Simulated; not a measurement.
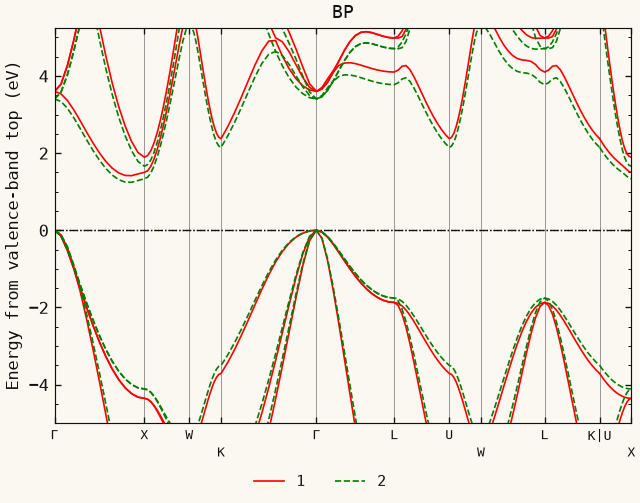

Band structures of zincblende BP, space group F-43m (No. 216), 2 atoms in the primitive cell (cubic a = 4.538 Å), by two methods on the same cell. Each is counted from its own valence-band top.

Question: Which curve is which? The methods: PBE, r2SCAN.

Answer: 1 is r2SCAN; 2 is PBE. r2SCAN gives a gap of 1.42 eV along the path and PBE gives a gap of 1.24 eV along the path.

Settings. r2SCAN: built-in PAW, no spin polarisation, no spin-orbit coupling, 10×10×10 k mesh, 500 eV cutoff, Fermi-Dirac smearing of 0.05 eV. PBE: built-in PAW, no spin polarisation, no spin-orbit coupling, 10×10×10 k mesh, 420 eV cutoff, Fermi-Dirac smearing of 0.05 eV.

Bands are joined in order of energy. LDA, GGA and most meta-GGA functionals understate gaps. r2SCAN: the PAW data sets were made with another functional.

Timing: of two timed runs behind this (inputs of 2 atoms), the shorter needed 1.1 s of wall time and the longer 1.9 s, on 2 threads of Intel Xeon Platinum 8375C (Ice Lake). The hosts were shared with other jobs. The program was a development build.
